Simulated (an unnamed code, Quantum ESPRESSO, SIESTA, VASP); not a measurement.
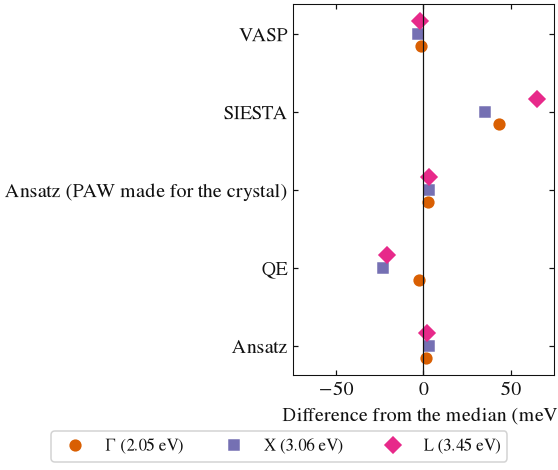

Lowest conduction level at each named k point, counted from the valence-band top at Γ, for antifluorite-type Na2Te, space group Fm-3m, 3 atoms in the primitive cell; cubic a = 7.314 Å. Five runs by four programs used PBE (no spin polarisation, no spin-orbit coupling) on the same cell and 6×6×6 k mesh. The plot shows each result less the median of the plane-wave and all-electron runs, which the legend gives.

### How well do the programs agree?

The plane-wave and all-electron programs (unnamed code, the unnamed code (PAW made for the crystal), VASP and Quantum ESPRESSO) agree within 27 meV at these points; their potentials differ as well, also in the shells treated as valence. SIESTA departs by up to +65 meV (at L).

```csv
program,kind,valence electrons,Γ (eV),X (eV),L (eV)
unnamed code,plane waves,34,2.049,3.062,3.452
Quantum ESPRESSO,plane waves,24,2.045,3.036,3.429
unnamed code (PAW made for the crystal),all-electron,–,2.050,3.062,3.453
SIESTA,local basis,34,2.091,3.094,3.515
VASP,plane waves,20,2.046,3.056,3.448
```

Settings. Unnamed-code PAW, 420 eV cutoff, Fermi-Dirac smearing of 0.05 eV (unnamed code). SSSP 1.3 efficiency PBE, 748 eV cutoff, Fermi-Dirac smearing of 0.05 eV (Quantum ESPRESSO). PAW data sets made for the crystal, fixed occupations (unnamed code). PseudoDojo 0.4 standard (PBE files), Fermi-Dirac smearing of 0.05 eV (SIESTA). VASP PAW PBE potentials, release 64 (Te, Na_pv), 520 eV cutoff, Fermi-Dirac smearing of 0.05 eV (VASP 6.6.1).

Spin-orbit coupling is left out, which matters for Te. LDA, GGA and most meta-GGA functionals understate gaps. SIESTA: the basis of atomic orbitals isn't converged, which shifts gaps and empty levels.

Run times: PBE single point in the unnamed code, 2 s on 2 threads. The hosts were shared with other jobs. The unnamed code was a development build. Quantum ESPRESSO was version 7.5.
